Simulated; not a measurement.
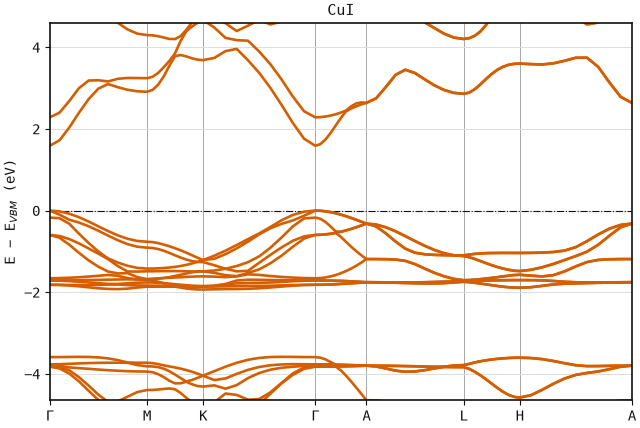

Band structure of wurtzite CuI, space group P6_3mc (No. 186), 4 atoms in the cell (a = 4.310 Å, c = 7.090 Å (hexagonal axes)). Level of theory: r2SCAN, all-electron LAPW, no spin polarisation, no spin-orbit coupling, 7×7×4 k mesh, Fermi-Dirac smearing of 0.05 eV. Energies are counted from the top of the valence band. The path runs straight from each named point to the next.

A semiconductor. The gap along this path is 1.59 eV and direct: both edges lie at Γ. Two bands meet at the valence-band top at Γ: it is doubly degenerate (spin aside). The next level lies only 0.17 eV lower. The top valence band spans 1.2 eV and the lowest conduction band 2.4 eV. The direct gaps are 4.64 eV at H, 1.59 eV at Γ and 3.67 eV at M.

Spin-orbit coupling is left out, which matters for I. LDA, GGA and most meta-GGA functionals understate gaps. The usual form of CuI is zincblende.

The r2SCAN band structure behind this (4 atoms in its input) took 42 s of wall time on 2 threads of AMD EPYC 7R13 (Zen 3), with a peak memory of 0.61 GiB. The host was shared, so the time is rough. The program was a development build.
